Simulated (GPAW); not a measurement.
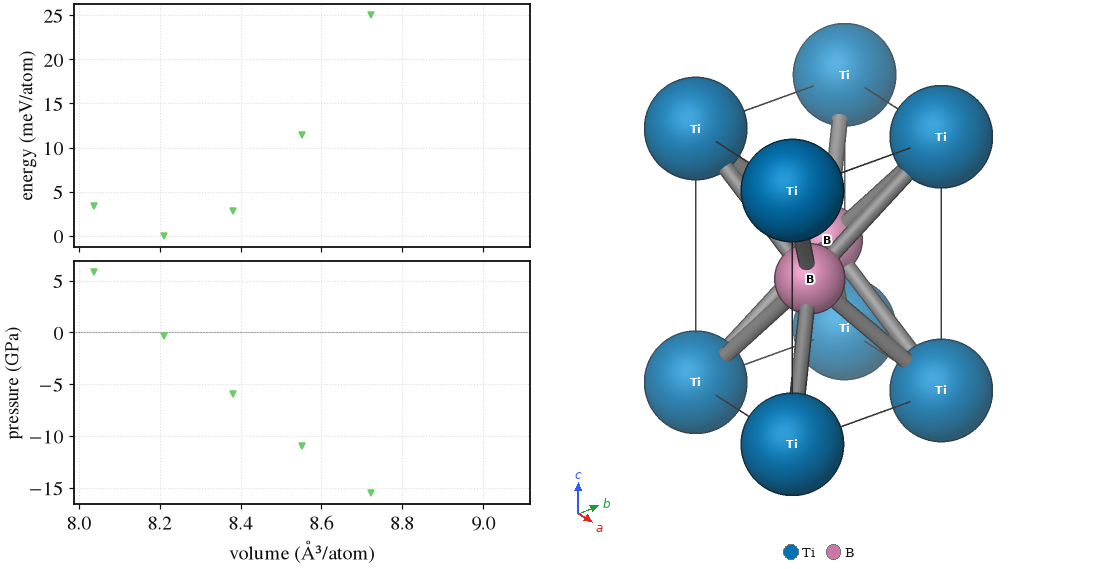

The figure shows the energy and pressure against volume for TiB₂, space group P6/mmm (No. 191). The conventional cell is drawn beside the plot.

Cell as given: a = 3.029 Å, b = 3.029 Å, c = 3.228 Å, α = 90.00°, β = 90.00°, γ = 120.00°; 3 atoms.

Computed with GPAW 26.7.0: PAW DFT in plane waves, on a grid or in atomic orbitals, no spin polarisation; energies at scaled volumes of the given cell, shape and fractions fixed, counted from the fit's minimum, third-order Birch-Murnaghan fit. Level: LDA.

```
         setting                                 value
          k mesh                                 8×8×7
     occupations                           Fermi–Dirac
  smearing width                               0.05 eV
      potentials  GPAW PAW data sets (gpaw data 1.2.1)
     wave cutoff                                800 eV
program settings                              basis pw
```

The points at volume 8.8938 Å³/atom and 9.0648 Å³/atom are left out of the plot. What values does the calculation give there?

```json
{"volume (Å³/atom)": "8.8938", "energy (meV/atom)": "43.24", "pressure (GPa)": "-19.61"}
{"volume (Å³/atom)": "9.0648", "energy (meV/atom)": "65.68", "pressure (GPa)": "-23.32"}
```

Caveats: the atomic fractions, and in a volume scan the shape, are frozen while scaling, which makes layered, chain and framework solids too stiff.

Time and hardware: the LDA equation of state behind this (3 atoms in its input) took 4.7 min (wall time) on one thread of Intel Xeon at 2.5 GHz (Skylake/Cascade Lake). The host was shared with other jobs.
